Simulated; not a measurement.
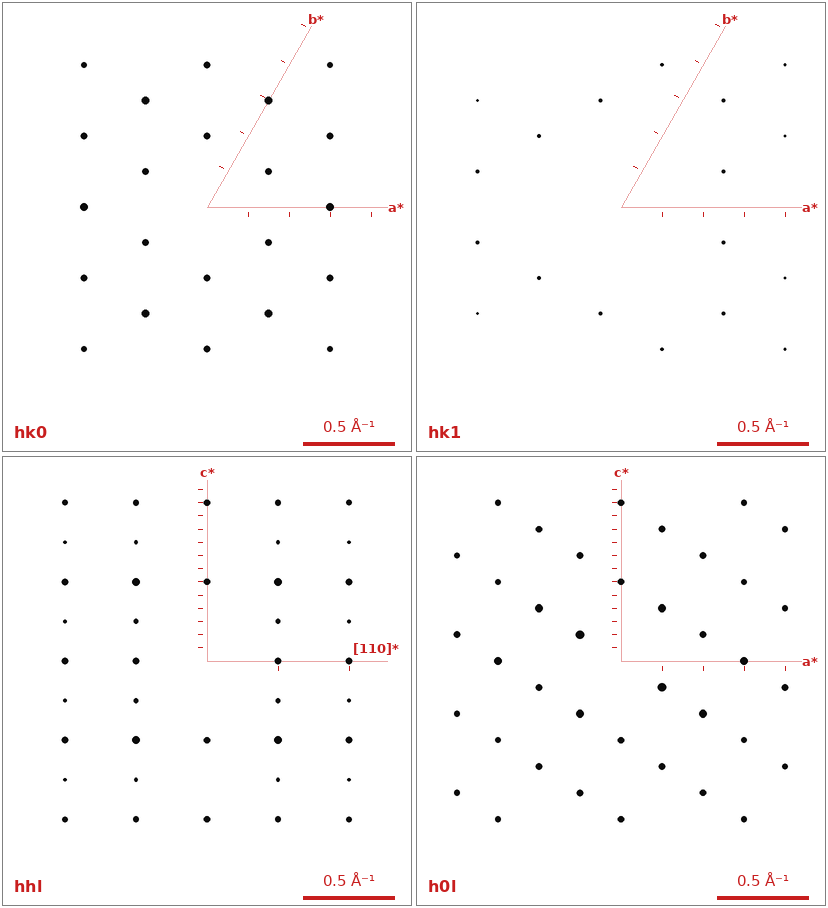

Four undistorted layers of reciprocal space, calculated for a single crystal (X-rays, kinematic |F|², B = 0.5 Å²). Tick marks count the reciprocal lattice steps of the conventional cell along each axis.

The compound is LiNbO3. Structure: the geometry relaxed (final pressure about 1.5 GPa) with DFT, PAW plane waves, r2scan.

Question: Read the reciprocal cell and give the direct cell.

Answer: a* = 0.225, b* = 0.225, c* = 0.073 Å⁻¹, γ* = 60°; the cell is trigonal with a = 5.12 Å, c = 13.79 Å (hexagonal axes).

Question: Which reflection conditions do the layers show?

Answer: Reflections are present only under these conditions. hkl: −h + k + l = 3n; hk0: −h + k = 3n; h0l: l = 2n, 2h + l = 3n; hhl: l = 3n; 00l: l = 6n. The lattice is rhombohedrally centred (R).

Question: Which space groups fit?

Answer: The intensities have Laue symmetry -3m (the hk0 layer shows 6mm, hk1 shows 3m). With these conditions the candidates are R3c (No. 161), R-3c (No. 167). Diffraction geometry alone does not choose among them; the structure has R3c.

Timing: the run behind this (10 atoms in its input) took 55 s of wall time on 2 threads of Intel Xeon 6975P-C (Granite Rapids), with a peak memory of 0.73 GiB. The host was shared, so the time is rough. The program was a development build.
